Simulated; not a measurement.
```
Ti Al C
1.0
     3.04559    0.00000    0.00000
    -1.52279    2.63756    0.00000
     0.00000    0.00000   48.21719
Ti Al C
15 6 9
Direct
  0.33333 0.66667 0.16667
  0.00000 0.00000 0.50000
  0.66667 0.33333 0.83333
  0.66667 0.33333 0.11796
  0.33333 0.66667 0.45129
  0.00000 0.00000 0.78462
  0.66667 0.33333 0.02355
  0.33333 0.66667 0.35688
  0.00000 0.00000 0.69021
  0.00000 0.00000 0.30979
  0.66667 0.33333 0.64312
  0.33333 0.66667 0.97645
  0.00000 0.00000 0.21538
  0.66667 0.33333 0.54871
  0.33333 0.66667 0.88204
  0.33333 0.66667 0.26275
  0.00000 0.00000 0.59609
  0.66667 0.33333 0.92942
  0.33333 0.66667 0.07058
  0.00000 0.00000 0.40391
  0.66667 0.33333 0.73725
  0.66667 0.33333 0.19323
  0.33333 0.66667 0.52656
  0.00000 0.00000 0.85989
  0.00000 0.00000 0.14011
  0.66667 0.33333 0.47344
  0.33333 0.66667 0.80677
  0.00000 0.00000 0.00000
  0.66667 0.33333 0.33333
  0.33333 0.66667 0.66667
```

Space group R-3m; a structure from a database of computed crystals, not necessarily the ambient phase; computed without spin polarisation.

These are results of an electronic-structure code, DFT PBEsol, scalar-relativistic, plane waves, PAW, not measurements.

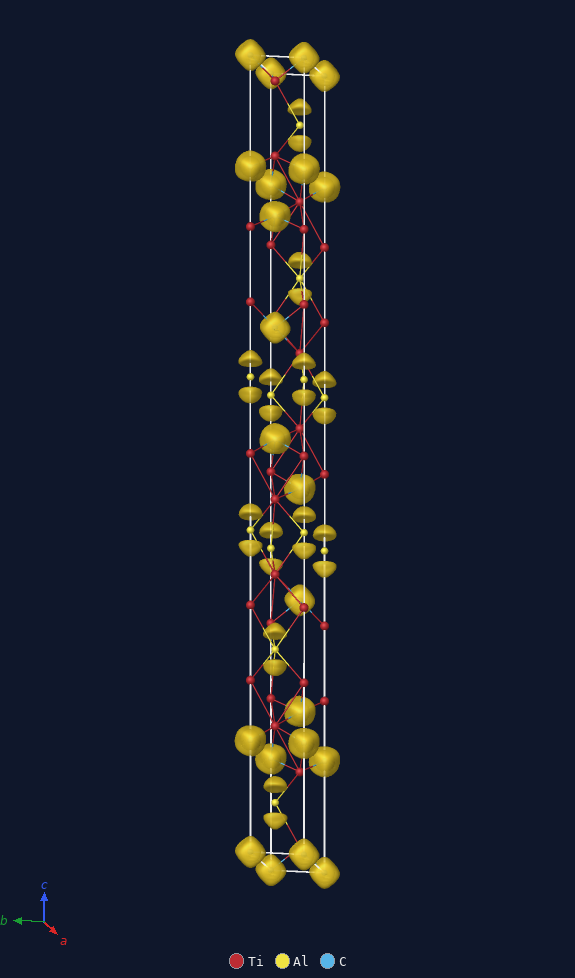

Ti5Al2C3. Isosurface of the electron localisation function at 0.75 (yellow), seen at an oblique angle. Only the valence region is drawn (cores and ρ < 0.01 e/Å³ removed). Sticks mark near contacts.

Core electrons are frozen (PAW), and the valence fields are smoothed inside the atomic spheres.

Describe the localisation domains.

Answer. At this value the surface marks out nine regions wrapped around C (the valence shell of each) and twelve pockets between the atoms, centred on no nucleus (multi-centre or interstitial), counted in one cell of 30 atoms. Any copies at cell faces, edges or corners count once. Along the contacts the grid gives the following. Ti–C (2.06 Å): the ELF peaks at about 0.75 in the valence shell of C, 0.7 Å from its nucleus, and is about 0.30 at the midpoint. Ti–Al (2.87 Å): the ELF is about 0.45 at the midpoint.

Run time: a run of the PBEsol cell relaxation behind this (10 atoms in its input) needed 8.8 min on 2 threads of AMD EPYC (Zen 3), with a peak memory of 1.1 GiB. Command: `dft run input.yaml --threads 2 --pin off --max-ram 5120MiB --backend cpu --events-out ev --progress --plain --runs-dir out`. The host was shared, and the program was a development build.
